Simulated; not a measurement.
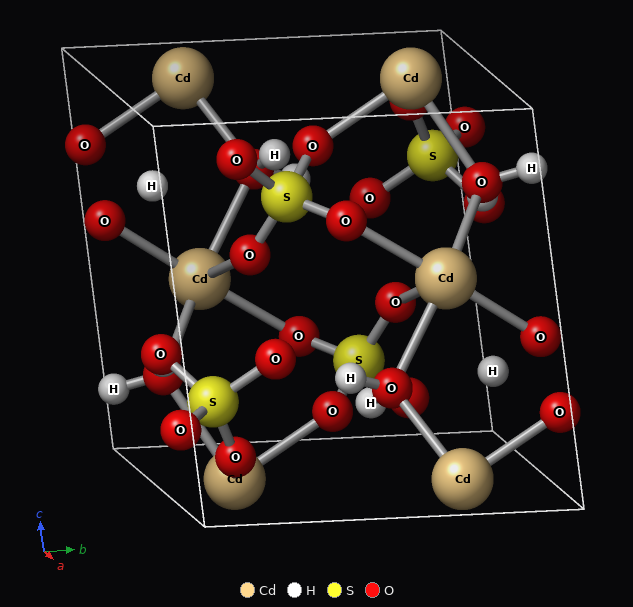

A ball-and-stick rendering, viewed slightly off an axis. The lines enclose the conventional unit cell; boundary atoms appear with their images.

The box has a = 7.673 Å, b = 7.440 Å, c = 8.188 Å, α = 90.00°, β = 121.96°, γ = 90.00°.

Sticks mark Cd–O up to 2.73 Å, H–O up to 1.27 Å, O–S up to 1.98 Å (cut-off distances).

The composition is CdH₂SO₅.

> What are the neighbours of S?

Each S has four O in a tetrahedral arrangement at about 1.5 Å.

> What is the coordination of H?

One O at about 1.0 Å.

> In how many dimensions do the bonds extend?

The bonds build a three-dimensional framework.

The initial geometry was a structure based on an entry of the Materials Project. This is the structure after a relaxation with DFT PBE+D3(BJ), scalar-relativistic, plane waves, PAW.

Timing: the PBE+D3(BJ) cell relaxation behind this (36 atoms in its input) needed 2.1 min (wall time) on 8 threads of AMD EPYC 9R45 (Zen 5), with a peak memory of 3.5 GiB. The host was shared, so the time is rough. The program was a development build.
